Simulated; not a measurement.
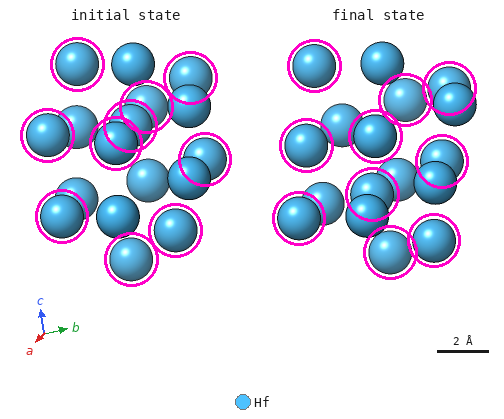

The two relaxed end points of a path for a defect cell of composition Hf with a Hf vacancy (7 atoms in the cell). A spheres-only model of the atoms within 4.4 Å of the middle of the path, seen slightly off an axis. The atoms that move most are ringed.

Theory: DFT, PAW plane waves, PBE.

Input
```yaml
crystal:
  lattice:
    - [0.0, 4.499144, 4.499144]
    - [4.499144, 0.0, 4.499144]
    - [4.499144, 4.499144, 0.0]
  atoms:
    - { symbol: Hf, position: [0.00220708, -0.00079916, 0.0005456] }
    - { symbol: Hf, position: [-0.00061233, -0.0020187, 0.4999662] }
    - { symbol: Hf, position: [0.00021823, 0.49970041, 0.49534884] }
    - { symbol: Hf, position: [0.50433595, 0.00074542, -0.00202609] }
    - { symbol: Hf, position: [0.49813717, 0.00540945, 0.49914408] }
    - { symbol: Hf, position: [0.49667539, 0.50859659, -0.004649] }
    - { symbol: Hf, position: [0.50510037, 0.49731619, 0.49966825] }
kpoints:
  mp_grid: { grid: [3, 3, 3] }
magnetization:
  spin_polarized: false
scf:
  occupations: { method: fermi_dirac, width: 0.05 }
hamiltonian:
  pseudopotentials: { kind: paw }
  xc: pbe
basis:
  ecutwfc: 420
neb:
  images: 3
  relax_end_points: true
  climbing: true
  f_tol: 0.05
  max_iterations: 40
  order_check: false
  final_atoms:
    - { symbol: Hf, position: [0.00220708, -0.00079916, 0.0005456] }
    - { symbol: Hf, position: [-0.00061233, -0.0020187, 0.4999662] }
    - { symbol: Hf, position: [0.00021823, 0.49970041, 0.49534884] }
    - { symbol: Hf, position: [0.50433595, 0.00074542, -0.00202609] }
    - { symbol: Hf, position: [0.49813717, 0.00540945, 0.49914408] }
    - { symbol: Hf, position: [0.49667539, 0.50859659, -0.004649] }
    - { symbol: Hf, position: [0.995431, 0.50196648, -0.00169396] }
```

Launched with:
```bash
dft run input.yaml --threads 4 --pin off --max-ram 8192MiB --backend cpu --events-out ev --progress --plain --runs-dir out
```

Question: Predict the minimum-energy path and its barrier.

Answer: The barrier is about 0.126 eV in both directions, with image 2 at the top; the ends have the same energy. A Hf atom travels furthest, 2.85 Å from end to end, along [1 0 −1], on a path that bends up to 0.22 Å away from the straight line. At the highest image its nearest neighbour (Hf) is 2.88 Å away, against 3.04 Å at the start, and the surrounding atoms stand up to 0.58 Å off the mean of their end positions. The band converged in 11 iterations. The largest component of the band force went from 1.5 to 0.02 eV/Å. The climbing image converged on the top of the path. Its curvatures weren't checked.

Energies of the converged images:

```json
{"image": "0", "path (Å)": "0.00", "E (eV)": "0.000"}
{"image": "1", "path (Å)": "1.09", "E (eV)": "0.038"}
{"image": "2", "path (Å)": "2.17", "E (eV)": "0.126"}
{"image": "3", "path (Å)": "3.33", "E (eV)": "0.059"}
{"image": "4", "path (Å)": "4.49", "E (eV)": "0.000"}
```

The geometry at the top of the path:

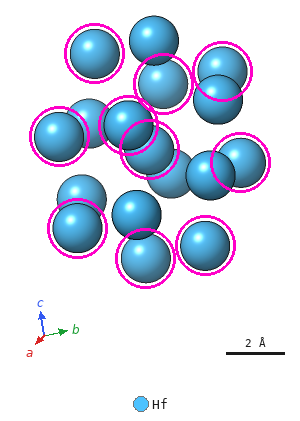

Limits of the set-up: the periodic images lie only 6.4 Å apart, so the values are limited by the cell's size.

Cost: 8.8 min on 4 threads of Arm Neoverse V2, on a shared host, peak memory 1.5 GiB.
